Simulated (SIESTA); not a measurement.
**A series of single points on AgI**

System: AgI (2 atoms in the cell).
Method: Kohn-Sham DFT of a periodic cell, PBE, PseudoDojo 0.4 standard, converted to PSML, no spin polarisation (SIESTA 5.4.2).

The 7 runs differ only in the geometry, by an even scaling of the cell at fixed fractional positions. The structure derives from a Materials Project entry.

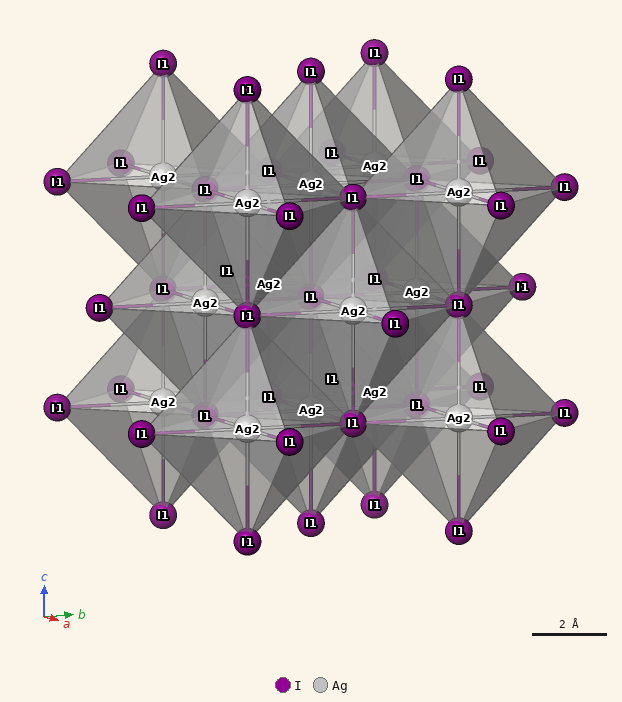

Figure 1. The structure of run 4 (polyhedral view of the cell 4 times as large as that of the calculation, set on its symmetry axes, seen slightly off an axis; polyhedra are completed across the faces of the cell; atoms are numbered from 1 in the order of the input).

### Input of run 4
```
SystemName                      AgI
SystemLabel                     AgI
NumberOfSpecies                 2
NumberOfAtoms                   2
%block ChemicalSpeciesLabel
  1  53 I
  2  47 Ag
%endblock ChemicalSpeciesLabel

LatticeConstant                 1.0 Ang
%block LatticeVectors
     0.0000000000     3.0845000000     3.0845000000
     3.0845000000     0.0000000000     3.0845000000
     3.0845000000     3.0845000000     0.0000000000
%endblock LatticeVectors
AtomicCoordinatesFormat         Fractional
%block AtomicCoordinatesAndAtomicSpecies
     0.5000000000     0.5000000000     0.5000000000  1  I
     0.0000000000     0.0000000000     0.0000000000  2  Ag
%endblock AtomicCoordinatesAndAtomicSpecies

%block kgrid.MonkhorstPack
    8   0   0  0.0
    0   8   0  0.0
    0   0   8  0.0
%endblock kgrid.MonkhorstPack
XC.Functional                   GGA
XC.Authors                      PBE
PAO.BasisSize                   DZP
PAO.EnergyShift                 0.003 Ry
Mesh.Cutoff                     800 Ry
OccupationFunction              FD
ElectronicTemperature           0.05 eV
MaxSCFIterations                120
SCF.MustConverge                false
SCF.Mixer.Method                Pulay
SCF.Mixer.Weight                0.25
SCF.Mixer.History               8
SCF.DM.Tolerance                5.0e-05
SCF.H.Tolerance                 1.0e-03 eV
WriteForces                     true
Charge.Mulliken                 end
%block PAO.Basis
  Ag 5
  n=4 0 2
    2.721 0.000
  n=5 0 2
    7.985 0.000
  n=4 1 2
    3.101 0.000
  n=5 1 1
    7.985
  n=4 2 2
    5.129 0.000
%endblock PAO.Basis
```

Command:
```bash
siesta AgI.fdf > AgI.out 2>&1
```

Run 3 differs from it as follows:
```diff
-     0.0000000000     3.0845000000     3.0845000000
-     3.0845000000     0.0000000000     3.0845000000
-     3.0845000000     3.0845000000     0.0000000000
+     0.0000000000     3.0637980340     3.0637980340
+     3.0637980340     0.0000000000     3.0637980340
+     3.0637980340     3.0637980340     0.0000000000
```

### Results, with one run withheld

| run | volume per atom (Å³) | free energy per atom, from the lowest run given (meV) | pressure (GPa) | gap on the mesh (eV) |
| --- | --- | --- | --- | --- |
| 1 | 27.586 | 13.96 | 2.71 | 0.69 |
| 2 | 28.173 | 5.89 | 1.70 | 0.76 |
| 3 | 28.759 | ? | ? | ? |
| 4 | 29.346 | 0.00 | 0.05 | 0.87 |
| 5 | 29.933 | 1.17 | −0.68 | 0.93 |
| 6 | 30.520 | 4.85 | −1.27 | 0.98 |
| 7 | 31.107 | 10.58 | −1.82 | 1.02 |

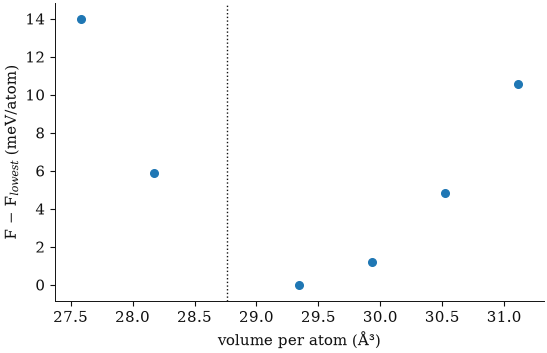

Figure 2. Free energy per atom of the runs given; the dotted line marks run 3.

Fit the runs given and predict run 3.

A cubic polynomial in V^(−2/3) (the Birch–Murnaghan form), fitted to the 6 runs given, misses them by at most 0.05 meV per atom. With x = V^(−2/3) − 0.10498 Å⁻², it reads F = −0.04226 − 150.39 x + 6.8616e+05 x² + 4.864e+06 x³ (meV per atom). At run 3 it gives 1.40 meV per atom, and the run itself gives 1.49. The slope of the fit gives a pressure −dF/dV of 0.80 GPa there, and the run prints 0.78 GPa. The fit has its minimum at 29.354 Å³ per atom, where V d²F/dV² gives 36.9 GPa: the bulk modulus at this level, since symmetry fixes the shape and the positions. The gap on the mesh goes, without turning, from 0.69 eV in run 1 to 1.02 eV in run 7; run 3 has 0.81 eV. These are gaps of this functional on this mesh, which can miss the band edges; they aren't the measured gap.

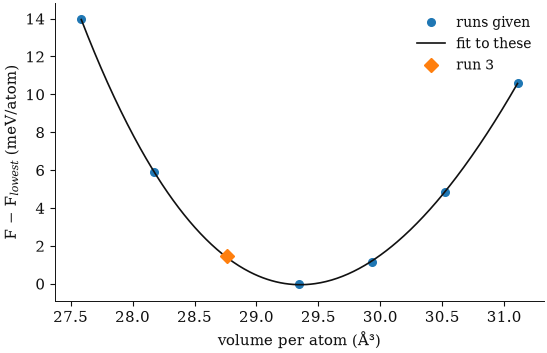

Figure 3. The fit and the withheld run.

### Some lines of the output (run 3)
```
[...]
outcell: Cell volume (Ang**3)        :     57.5189
stepf: Fermi-Dirac step function
siesta: Etot    =     -4568.492137
siesta: FreeEng =     -4568.492726
        iscf     Eharris(eV)        E_KS(eV)     FreeEng(eV)     dDmax    Ef(eV) dHmax(eV)
siesta: E_KS(eV) =            -4570.0628
siesta: E_KS - E_eggbox =     -4570.0628
siesta: Etot    =     -4570.062795
siesta: FreeEng =     -4570.062803
siesta:         Fermi =      -4.044345
siesta: Cell volume =         57.518877 Ang**3
    Orbital volume contribution        =           1.807345 eV
```

Notes: Points of doubt noted for this run: mulliken charges of long orbitals. With a small basis of atomic orbitals these values can differ much from converged plane-wave results.

Time and hardware: 7 timed runs behind this (PBE single point; inputs of 2 atoms) took 24 to 28 s of wall time each (median 27 s), on one thread of Arm Neoverse V1. The hosts were shared, so the times are rough.
